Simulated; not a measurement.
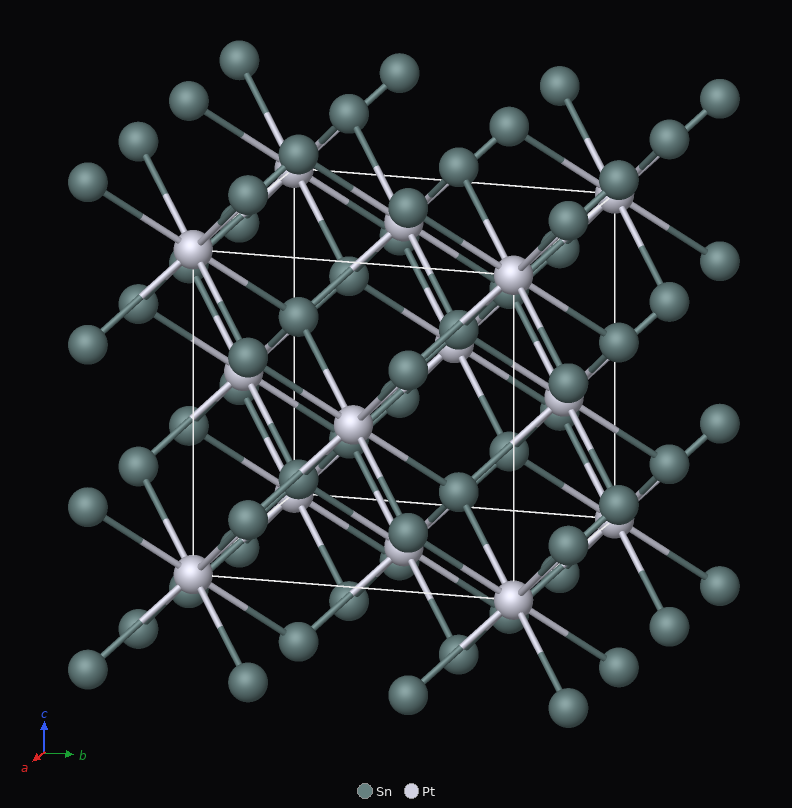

A ball-and-stick rendering, viewed slightly off an axis. The frame is the conventional unit cell; atoms at its boundary are shown with their periodic copies. Periodic images bonded to atoms of the box are shown as well. Cell: a = 6.445 Å, b = 6.445 Å, c = 6.445 Å, α = 90.00°, β = 90.00°, γ = 90.00°.

The material is Sn2Pt. It is face-centred cubic, space group Fm-3m (No. 225). The arrangement is known as fluorite (CaF₂ type). One cell contains 8 Sn, 4 Pt, 12 atoms in all. Sn is linked to four Pt in a tetrahedral arrangement at about 2.8 Å. Around each Pt lie eight Sn in a cubic arrangement at about 2.8 Å. The bonds build a three-dimensional framework.

Its origin is a structure as deposited in the Crystallography Open Database. The cell was then strained or its atoms displaced on purpose. It was run through an electronic-structure code as a DFT input.

At this level of theory the run's own cell isn't at rest (compressed, at 5 GPa), so its distances can differ from those at equilibrium, the more so the softer the solid.

Cost: the PBE single point behind this (3 atoms in its input) took 7.6 s of wall time on one thread (processor not recorded). Command: `dft run input.yaml --threads 1 --pin off --max-ram 1331MiB --backend cpu --events-out ev --progress --plain --runs-dir out`. The program was a development build.
